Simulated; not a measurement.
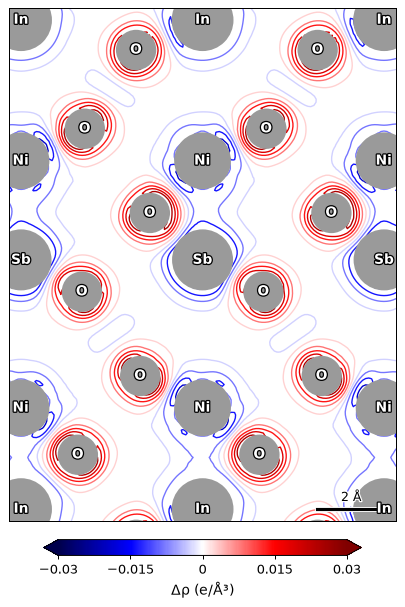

InNi2SbO6: difference of two self-consistent densities at the same geometry, ρ(r2SCAN+U) − ρ(PBE+U), on the (100) plane of the conventional cell of the magnetic structure. Grey discs cover the cores, where the PAW densities can't be compared. Cores are masked to 0.9 Å (In), 0.8 Å (Ni), 0.9 Å (Sb) and 0.6 Å (O).

Space group R3; spin-polarised. Effective Hubbard U: 6.2 eV on Ni d. Spin-orbit coupling, left out here, splits and shifts the levels of such heavy elements, by tenths of an eV up to several eV. The cell comes from a database of computed structures, not from a measurement.

Both runs: unnamed code, scalar-relativistic, plane waves and PAW, same cutoff, k-points and PAW files (made with PBE).

How does the change of level move the electrons?

Against PBE+U, and outside the masked cores, the largest gain lies at the edge of the masked core of O, and the largest loss lies at the edge of the masked core of Ni.
Bader charges are In +1.89, Ni +1.27, Sb +2.83 and O −1.21 e with PBE+U and In +1.99, Ni +1.38, Sb +2.97 and O −1.29 e with r2SCAN+U.
At this volume the pressure is 1 GPa with PBE+U and −5 GPa with r2SCAN+U.
The gap on the mesh is 1.54 eV with PBE+U and 2.12 eV with r2SCAN+U.
The integrated |spin density| goes from 3.8 to 3.9 μB in the cell of the calculation.

Run times: 5.3 min (r2SCAN+U) and 3.6 min (base cell), on 2 threads of Arm Neoverse V1 (shared host).
